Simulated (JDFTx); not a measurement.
CSO: geometry relaxation (part 2 of 2)

The same run, continued: CSO (3 atoms in the cell); Kohn-Sham DFT of a periodic cell, PBEsol, PseudoDojo-SR-PBEsol-0.4.1-standard, no spin polarisation (JDFTx 1.7.0 (patched build)); cutoff 1142.88 eV, 7×7×7 k-mesh, fermi-dirac of 0.05 eV. The structure derives from a Materials Project entry.

The program's output, continued:
```
-------- Electronic minimization -----------
Will mix electronic density at each iteration.
	FillingsUpdate:  mu: -0.008094744  nElectrons: 16.000000
	FillingsUpdate:  mu: -0.008121948  nElectrons: 16.000000
SCF: Cycle:  0   F: -31.927898206839380   dF: +3.707e-08   |Residual|: 4.207e-04   |deigs|: 9.523e-08
	FillingsUpdate:  mu: -0.008131435  nElectrons: 16.000000
SCF: Cycle:  1   F: -31.927898564309036   dF: -3.575e-07   |Residual|: 1.094e-04   |deigs|: 2.851e-05
	FillingsUpdate:  mu: -0.008123333  nElectrons: 16.000000
SCF: Cycle:  2   F: -31.927898571769262   dF: -7.460e-09   |Residual|: 5.012e-05   |deigs|: 7.435e-06
	FillingsUpdate:  mu: -0.008117389  nElectrons: 16.000000
SCF: Cycle:  3   F: -31.927898573549900   dF: -1.781e-09   |Residual|: 1.220e-05   |deigs|: 5.464e-06
	FillingsUpdate:  mu: -0.008116334  nElectrons: 16.000000
SCF: Cycle:  4   F: -31.927898573894439   dF: -3.445e-10   |Residual|: 4.874e-06   |deigs|: 1.350e-06
	FillingsUpdate:  mu: -0.008116506  nElectrons: 16.000000
SCF: Cycle:  5   F: -31.927898574008868   dF: -1.144e-10   |Residual|: 2.231e-06   |deigs|: 4.350e-07
SCF: Converged (|Delta E|<1.000000e-09 for 2 iters).

Setting wave functions to eigenvectors of Hamiltonian
# Lattice vectors:
R =
[      6.22463     -6.22463            0  ]
[      3.59379      3.59379     -7.18759  ]
[      3.82263      3.82263      3.82263  ]
unit cell volume = 513.075

# Strain tensor in Cartesian coordinates:
[ -1.64717e-05            0            0  ]
[            0 -1.64717e-05            0  ]
[            0            0 -0.000331335  ]

# Stress tensor in Cartesian coordinates [Eh/a0^3]:
[  2.15077e-06            0            0  ]
[            0  2.15077e-06            0  ]
[            0            0  1.12835e-05  ]

# Ionic positions in lattice coordinates:
ion S   0.540953068407481   0.540953068407481   0.540953068407484 1
ion O   0.990702078631872   0.990702078631872   0.990702078631905 1
ion C   0.798544852960647   0.798544852960647   0.798544852960612 1

# Forces in Cartesian coordinates:
force S   0.000000000000000   0.000000000000000   0.000771990238997 1
force O  -0.000000000000000   0.000000000000000  -0.000356153677393 1
force C  -0.000000000000000  -0.000000000000000  -0.000409958224202 1

# Energy components:
   Eewald =      -15.9192536497301589
       EH =       13.0868070593822949
     Eloc =      -38.9020439591393341
      Enl =       -1.2424169646561645
      Exc =       -9.2312822894287265
 Exc_core =        1.5483977527594370
       KE =       18.7318934768037870
-------------------------------------
     Etot =      -31.9278985740088679
       TS =        0.0000000000000013
-------------------------------------
        F =      -31.9278985740088679

LatticeMinimize: Iter:   2  F: -31.927898574008868  |grad|_K:  1.205e-03  alpha:  1.000e+00  linmin: -2.348e-01

#--- Lowdin population analysis ---
# oxidation-state S +0.136
# oxidation-state O -0.204
# oxidation-state C +0.281

-------- Electronic minimization -----------
Will mix electronic density at each iteration.
	FillingsUpdate:  mu: -0.008116506  nElectrons: 16.000000
	FillingsUpdate:  mu: -0.008137625  nElectrons: 16.000000
SCF: Cycle:  0   F: -31.927899000977103   dF: +2.681e-08   |Residual|: 5.563e-04   |deigs|: 1.656e-07
	FillingsUpdate:  mu: -0.008151012  nElectrons: 16.000000
SCF: Cycle:  1   F: -31.927899623166180   dF: -6.222e-07   |Residual|: 1.568e-04   |deigs|: 3.721e-05
	FillingsUpdate:  mu: -0.008140222  nElectrons: 16.000000
SCF: Cycle:  2   F: -31.927899634368252   dF: -1.120e-08   |Residual|: 6.920e-05   |deigs|: 9.953e-06
	FillingsUpdate:  mu: -0.008133688  nElectrons: 16.000000
SCF: Cycle:  3   F: -31.927899636944289   dF: -2.576e-09   |Residual|: 1.941e-05   |deigs|: 6.823e-06
	FillingsUpdate:  mu: -0.008132165  nElectrons: 16.000000
SCF: Cycle:  4   F: -31.927899637415422   dF: -4.711e-10   |Residual|: 6.528e-06   |deigs|: 2.254e-06
	FillingsUpdate:  mu: -0.008132145  nElectrons: 16.000000
SCF: Cycle:  5   F: -31.927899637536850   dF: -1.214e-10   |Residual|: 2.532e-06   |deigs|: 6.717e-07
SCF: Converged (|Delta E|<1.000000e-09 for 2 iters).

Setting wave functions to eigenvectors of Hamiltonian
# Lattice vectors:
R =
[      6.22444     -6.22444            0  ]
[      3.59368      3.59368     -7.18737  ]
[      3.82215      3.82215      3.82215  ]
unit cell volume = 512.979

# Strain tensor in Cartesian coordinates:
[ -4.69855e-05            0            0  ]
[            0 -4.69855e-05  1.19822e-14  ]
[            0  1.20122e-14 -0.000456624  ]

# Stress tensor in Cartesian coordinates [Eh/a0^3]:
[  2.15283e-06            0            0  ]
[            0  2.15283e-06            0  ]
[            0            0  5.24419e-06  ]

# Ionic positions in lattice coordinates:
ion S   0.541020999456118   0.541020999456118   0.541020999456118 1
ion O   0.990666694689763   0.990666694689763   0.990666694689798 1
ion C   0.798512305854118   0.798512305854118   0.798512305854085 1

# Forces in Cartesian coordinates:
force S   0.000000000000000   0.000000000000000   0.000026359945216 1
force O  -0.000000000000000   0.000000000000000   0.000044417504054 1
force C  -0.000000000000000   0.000000000000000  -0.000065525151461 1

# Energy components:
   Eewald =      -15.9157156065780043
       EH =       13.0903816275995464
     Eloc =      -38.9105158005677012
      Enl =       -1.2427940411248750
      Exc =       -9.2319440128542087
 Exc_core =        1.5483977697280715
       KE =       18.7342904262603192
-------------------------------------
     Etot =      -31.9278996375368500
       TS =        0.0000000000000013
-------------------------------------
        F =      -31.9278996375368500

LatticeMinimize: Iter:   3  F: -31.927899637536850  |grad|_K:  3.974e-04  alpha:  1.000e+00  linmin: -1.439e-01

#--- Lowdin population analysis ---
# oxidation-state S +0.136
# oxidation-state O -0.205
# oxidation-state C +0.281

-------- Electronic minimization -----------
Will mix electronic density at each iteration.
	FillingsUpdate:  mu: -0.008132145  nElectrons: 16.000000
	FillingsUpdate:  mu: -0.008116683  nElectrons: 16.000000
SCF: Cycle:  0   F: -31.927899821190234   dF: -1.261e-09   |Residual|: 3.391e-05   |deigs|: 1.518e-09
	FillingsUpdate:  mu: -0.008118057  nElectrons: 16.000000
SCF: Cycle:  1   F: -31.927899826558509   dF: -5.368e-09   |Residual|: 1.996e-05   |deigs|: 2.607e-06
	FillingsUpdate:  mu: -0.008117485  nElectrons: 16.000000
SCF: Cycle:  2   F: -31.927899826697345   dF: -1.388e-10   |Residual|: 1.203e-05   |deigs|: 9.347e-07
	FillingsUpdate:  mu: -0.008116684  nElectrons: 16.000000
SCF: Cycle:  3   F: -31.927899826771764   dF: -7.442e-11   |Residual|: 2.515e-06   |deigs|: 1.350e-06
SCF: Converged (|Delta E|<1.000000e-09 for 2 iters).

Setting wave functions to eigenvectors of Hamiltonian
# Lattice vectors:
R =
[       6.2243      -6.2243            0  ]
[       3.5936       3.5936     -7.18721  ]
[      3.82194      3.82194      3.82194  ]
unit cell volume = 512.927

# Strain tensor in Cartesian coordinates:
[ -6.98313e-05            0            0  ]
[            0 -6.98313e-05  1.34096e-14  ]
[            0   1.3495e-14 -0.000513111  ]

# Stress tensor in Cartesian coordinates [Eh/a0^3]:
[  2.13819e-06            0            0  ]
[            0  2.13819e-06            0  ]
[            0            0   4.2076e-06  ]

# Ionic positions in lattice coordinates:
ion S   0.541022805961909   0.541022805961909   0.541022805961908 1
ion O   0.990668136166033   0.990668136166033   0.990668136166067 1
ion C   0.798509057872058   0.798509057872058   0.798509057872024 1

# Forces in Cartesian coordinates:
force S   0.000000000000000  -0.000000000000000  -0.000086998964169 1
force O  -0.000000000000000   0.000000000000000   0.000121481666737 1
force C  -0.000000000000000  -0.000000000000000  -0.000033596400699 1

# Energy components:
   Eewald =      -15.9159441536788950
       EH =       13.0903635122776461
     Eloc =      -38.9104896569382603
      Enl =       -1.2428688418001144
      Exc =       -9.2320550754086845
 Exc_core =        1.5483977722312834
       KE =       18.7346966165452642
-------------------------------------
     Etot =      -31.9278998267717640
       TS =        0.0000000000000013
-------------------------------------
        F =      -31.9278998267717640

LatticeMinimize: Iter:   4  F: -31.927899826771764  |grad|_K:  3.656e-04  alpha:  1.000e+00  linmin: -8.195e-01

#--- Lowdin population analysis ---
# oxidation-state S +0.136
# oxidation-state O -0.205
# oxidation-state C +0.281

-------- Electronic minimization -----------
Will mix electronic density at each iteration.
	FillingsUpdate:  mu: -0.008116684  nElectrons: 16.000000
	FillingsUpdate:  mu: -0.008089720  nElectrons: 16.000000
SCF: Cycle:  0   F: -31.927900076035627   dF: -5.189e-09   |Residual|: 2.301e-05   |deigs|: 3.075e-09
	FillingsUpdate:  mu: -0.008089975  nElectrons: 16.000000
SCF: Cycle:  1   F: -31.927900078983956   dF: -2.948e-09   |Residual|: 1.531e-05   |deigs|: 9.390e-07
	FillingsUpdate:  mu: -0.008090136  nElectrons: 16.000000
SCF: Cycle:  2   F: -31.927900079291966   dF: -3.080e-10   |Residual|: 9.688e-06   |deigs|: 1.254e-06
	FillingsUpdate:  mu: -0.008090307  nElectrons: 16.000000
SCF: Cycle:  3   F: -31.927900079368186   dF: -7.622e-11   |Residual|: 2.572e-06   |deigs|: 8.521e-07
SCF: Converged (|Delta E|<1.000000e-09 for 2 iters).

Setting wave functions to eigenvectors of Hamiltonian
LatticeMinimize: 	Wolfe criterion not satisfied: alpha: 1  (E-E0)/|gdotd0|: -0.958863  gdotd/gdotd0: 0.91642 (taking cubic step)

-------- Electronic minimization -----------
Will mix electronic density at each iteration.
	FillingsUpdate:  mu: -0.008090307  nElectrons: 16.000000
	FillingsUpdate:  mu: -0.008035816  nElectrons: 16.000000
SCF: Cycle:  0   F: -31.927900511202729   dF: -2.564e-08   |Residual|: 6.181e-05   |deigs|: 1.252e-08
	FillingsUpdate:  mu: -0.008036575  nElectrons: 16.000000
SCF: Cycle:  1   F: -31.927900518798147   dF: -7.595e-09   |Residual|: 2.352e-05   |deigs|: 2.381e-06
	FillingsUpdate:  mu: -0.008037130  nElectrons: 16.000000
SCF: Cycle:  2   F: -31.927900519442776   dF: -6.446e-10   |Residual|: 1.444e-05   |deigs|: 2.121e-06
	FillingsUpdate:  mu: -0.008037530  nElectrons: 16.000000
SCF: Cycle:  3   F: -31.927900519646268   dF: -2.035e-10   |Residual|: 3.768e-06   |deigs|: 8.797e-07
SCF: Converged (|Delta E|<1.000000e-09 for 2 iters).

Setting wave functions to eigenvectors of Hamiltonian
# Lattice vectors:
R =
[      6.22366     -6.22366            0  ]
[      3.59323      3.59323     -7.18646  ]
[      3.82104      3.82104      3.82104  ]
unit cell volume = 512.699

# Strain tensor in Cartesian coordinates:
[ -0.000173786            0            0  ]
[            0 -0.000173786  1.96105e-14  ]
[            0  1.96291e-14 -0.000748379  ]

# Stress tensor in Cartesian coordinates [Eh/a0^3]:
[  2.11454e-06            0            0  ]
[            0  2.11454e-06            0  ]
[            0            0  1.67206e-06  ]

# Ionic positions in lattice coordinates:
ion S   0.541004236820096   0.541004236820096   0.541004236820097 1
ion O   0.990692233971629   0.990692233971629   0.990692233971662 1
ion C   0.798503529208275   0.798503529208275   0.798503529208242 1

# Forces in Cartesian coordinates:
force S   0.000000000000000   0.000000000000000  -0.000360208560688 1
force O  -0.000000000000000   0.000000000000000   0.000339159191045 1
force C  -0.000000000000000  -0.000000000000000   0.000021300342149 1

# Energy components:
   Eewald =      -15.9187576428929614
       EH =       13.0886899989409908
     Eloc =      -38.9065593118738846
      Enl =       -1.2430538856102931
      Exc =       -9.2323377298123432
 Exc_core =        1.5483977780799305
       KE =       18.7357202735222934
-------------------------------------
     Etot =      -31.9279005196462684
       TS =        0.0000000000000013
-------------------------------------
        F =      -31.9279005196462684

LatticeMinimize: Iter:   5  F: -31.927900519646268  |grad|_K:  5.416e-04  alpha:  3.000e+00  linmin: -7.257e-01
LatticeMinimize: Converged (|Delta F|<1.000000e-06 for 2 iters).

#--- Lowdin population analysis ---
# oxidation-state S +0.137
# oxidation-state O -0.205
# oxidation-state C +0.281

Dumping 'run.eigStats' ...
	eMin: -0.844034 at state 0 ( [ +0.000000 +0.000000 +0.000000 ] spin 0 )
	HOMO: -0.063690 at state 3 ( [ +0.000000 +0.000000 +0.428571 ] spin 0 )
	mu  : -0.008038
	LUMO: +0.116965 at state 9 ( [ +0.000000 +0.142857 -0.142857 ] spin 0 )
	eMax: +0.376568 at state 42 ( [ +0.428571 +0.428571 +0.428571 ] spin 0 )
	HOMO-LUMO gap: +0.180656
	Optical gap  : +0.185466 at state 9 ( [ +0.000000 +0.142857 -0.142857 ] spin 0 )
Done!
```

Trajectory as extended XYZ (Å, eV, eV/Å), 6 frames, from step=0 to step=5:
```
3
Lattice="3.2940 1.9018 2.0235 -3.2940 1.9018 2.0235 0.0000 -3.8036 2.0235" Properties=species:S:1:pos:R:3:forces:R:3 step=0 energy=-868.79722
S     0.0000    0.0000    3.2842    0.0000   0.0000  -0.1260
O     0.0000    0.0000    6.0189    0.0000   0.0000  -0.9257
C     0.0000    0.0000    4.8425    0.0000   0.0000   1.0521
3
Lattice="3.2940 1.9018 2.0230 -3.2940 1.9018 2.0230 0.0000 -3.8035 2.0230" Properties=species:S:1:pos:R:3:forces:R:3 step=1 energy=-868.80234
S     0.0000    0.0000    3.2827    0.0000   0.0000   0.0648
O     0.0000    0.0000    6.0127    0.0000   0.0000  -0.0346
C     0.0000    0.0000    4.8464    0.0000   0.0000  -0.0304
3
Lattice="3.2939 1.9018 2.0228 -3.2939 1.9018 2.0228 0.0000 -3.8035 2.0228" Properties=species:S:1:pos:R:3:forces:R:3 step=2 energy=-868.80238
S     0.0000    0.0000    3.2828    0.0000   0.0000   0.0397
O     0.0000    0.0000    6.0121    0.0000   0.0000  -0.0183
C     0.0000    0.0000    4.8460    0.0000   0.0000  -0.0211
3
Lattice="3.2938 1.9017 2.0226 -3.2938 1.9017 2.0226 0.0000 -3.8034 2.0226" Properties=species:S:1:pos:R:3:forces:R:3 step=3 energy=-868.80241
S     0.0000    0.0000    3.2828    0.0000   0.0000   0.0014
O     0.0000    0.0000    6.0112    0.0000   0.0000   0.0023
C     0.0000    0.0000    4.8452    0.0000   0.0000  -0.0034
3
Lattice="3.2938 1.9017 2.0225 -3.2938 1.9017 2.0225 0.0000 -3.8033 2.0225" Properties=species:S:1:pos:R:3:forces:R:3 step=4 energy=-868.80241
S     0.0000    0.0000    3.2826    0.0000   0.0000  -0.0045
O     0.0000    0.0000    6.0108    0.0000   0.0000   0.0062
C     0.0000    0.0000    4.8449    0.0000   0.0000  -0.0017
3
Lattice="3.2934 1.9015 2.0220 -3.2934 1.9015 2.0220 0.0000 -3.8029 2.0220" Properties=species:S:1:pos:R:3:forces:R:3 step=5 energy=-868.80243
S     0.0000    0.0000    3.2817    0.0000   0.0000  -0.0185
O     0.0000    0.0000    6.0096    0.0000   0.0000   0.0174
C     0.0000    0.0000    4.8437    0.0000   0.0000   0.0011
```

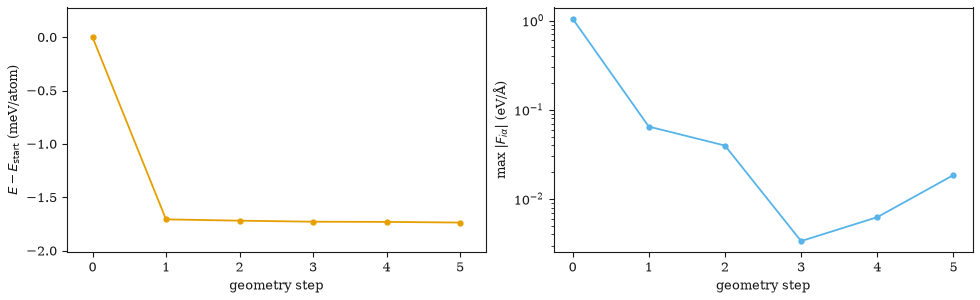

Figure 1. Progress of the relaxation, step by step (steps are counted from 0). After 5 geometry steps the energy has fallen by 1.7 meV per atom. The largest force component goes from 1.1 to 0.019 eV/Å. The largest moves relative to the cell, 0.005 Å, are those of O2 and C3. Largest moves by element: O 0.005 Å, C 0.005 Å. S stays in place.  (Atoms are counted from 1 in the order of the input.)

This output came from the following input.

Input:
```
lattice \
    6.2247371159    -6.2247371159     0.0000000000 \
    3.5938536494     3.5938536494    -7.1877072991 \
    3.8238978106     3.8238978106     3.8238978106
coords-type Lattice
ion S      0.5410040000     0.5410040000     0.5410040000 1
ion O      0.9914930000     0.9914930000     0.9914930000 1
ion C      0.7977030000     0.7977030000     0.7977030000 1

ion-species pseudo/S.upf
ion-species pseudo/O.upf
ion-species pseudo/C.upf
elec-cutoff 42 336
elec-ex-corr gga-PBEsol
kpoint-folding 7 7 7
elec-smearing Fermi 0.0018374661
elec-n-bands 14
electronic-SCF nIterations 100 energyDiffThreshold 1e-09
electronic-minimize nIterations 30 energyDiffThreshold 1e-7
forces-output-coords Cartesian
lattice-minimize nIterations 40 energyDiffThreshold 1e-6

dump-name run.$VAR
dump End Ecomponents EigStats BandEigs Kpoints Forces Stress ElecDensity Dtot KEdensity
```

Command:
```bash
jdftx -c 2 -i CSO.in -o CSO.out
```

Results in brief:

| quantity | value |
| --- | --- |
| outcome | converged |
| space group (tolerance 0.01 Å) | R3m (160) |
| electrons treated | 16 |
| free energy | −868.8024 eV |
| gap on the k-point mesh | 4.92 eV |
| pressure | −0.06 GPa |
| final volume | 75.97 Å³ |
| largest force (length of the vector) at the end | 0.019 eV/Å |
| final cell | a = 4.307 Å, b = 4.307 Å, c = 4.307 Å, α = 99.75°, β = 99.75°, γ = 99.75° |
| hardware | 2 threads of Arm Neoverse V2, 24 GiB of memory available, shared host |
